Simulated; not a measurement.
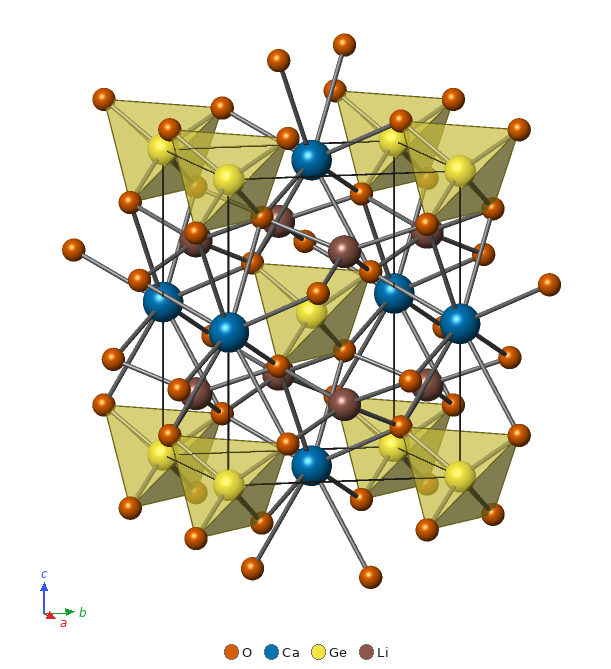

Shown here is a polyhedral view of the crystal, taken slightly off an axis. The conventional unit cell is outlined; an atom on or near a face, edge or corner is repeated at each equivalent position. A few atoms beyond the faces are included. Cell: a = 5.21 Å, b = 5.21 Å, c = 6.68 Å, α = 90.00°, β = 90.00°, γ = 90.00°.

Where the cell comes from: a structure as deposited in the Crystallography Open Database, scaled to 104.1 % of the listed volume. No relaxation was applied. The program was used for an electronic-structure calculation on it.

Q: State composition, symmetry and coordination.

A: This is Li2CaGeO4. The structure has I-42m (No. 121) symmetry and a body-centred tetragonal lattice. Cell content 4 Li, 2 Ca, 2 Ge, 8 O; Z = 2. The polyhedra are GeO4 tetrahedra; they share no atoms with one another. Around each O lie two Ca, two Li and one Ge (about 2.4 to 2.8 Å to Ca, 2.0 Å to Li, 1.8 Å to Ge). The neighbours of Ca are eight O at about 2.4 to 2.8 Å. About every Ge there are four O in a tetrahedral arrangement at about 1.8 Å. The Li atoms are each bonded to four O at about 2.0 Å. With all bonds counted the structure is a three-dimensional framework. Leaving out the bonds to Ca and Li, what remains is separate GeO4 groups.

Computational set-up: DFT, PAW plane waves, PBE, a kinetic-energy cutoff of 420 eV, k-points about 0.24 Å⁻¹ apart, Fermi-Dirac smearing of 0.1 eV, no spin polarisation.

Q: Is the electronic structure metallic or gapped?

A: An insulator at this level, with a gap of 4.18 eV on the k-mesh.

Q: State the Bader charges by element.

A: Li +0.88 e; Ca +1.58 e; Ge +2.28 e; O -1.41 e.

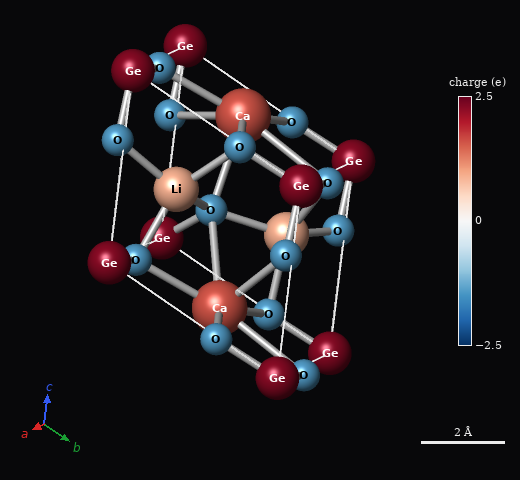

The atoms coloured by those charges. The run's cell of 8 atoms is drawn, so axes and origin can differ from the first picture.

Q: Are forces and stress small enough to call this relaxed?

A: No. The largest force is 0.47 eV/Å, on O. The pressure is 0.0 GPa, close to zero. The stress isn't hydrostatic: its largest component is 0.7 GPa in size.

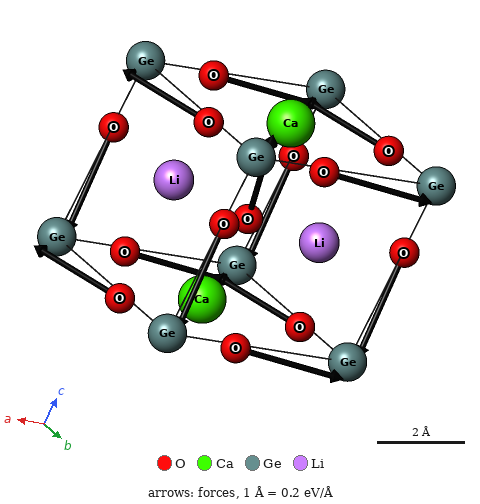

The forces as arrows. The run's cell of 8 atoms is drawn, so axes and origin can differ from the first picture.

Run time: the run behind this (8 atoms in its input) needed 2.2 min on one thread (processor not recorded). The program was a development build.
